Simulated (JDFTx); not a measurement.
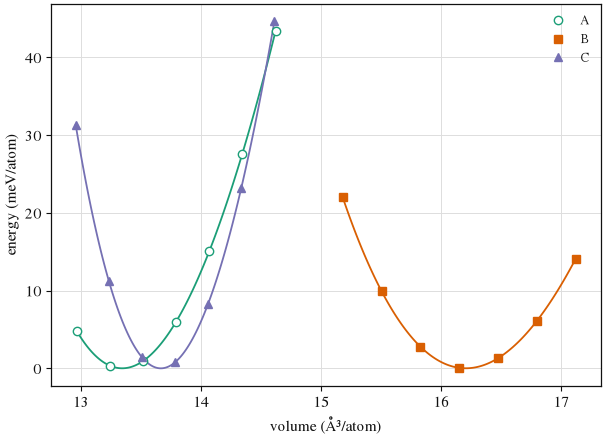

The figure shows the energy against volume, with one curve for each compound, for Cu₃N, ScF₃ and WO₃ (all in space group Pm-3m (No. 221)). The labels are replaced by letters.

How it was computed, with JDFTx 1.7.0 (patched build): plane-wave DFT, no spin polarisation; energies at scaled volumes of the given cell, shape and fractions fixed, counted from the fit's minimum, third-order Birch-Murnaghan fit. Level: PBEsol.

k mesh 7×7×7; occupations Fermi–Dirac; smearing width 0.05 eV; potentials PseudoDojo SR PBEsol 0.4.1 standard.

Which letter stands for which compound?

A: Cu3N; B: ScF3; C: WO3.
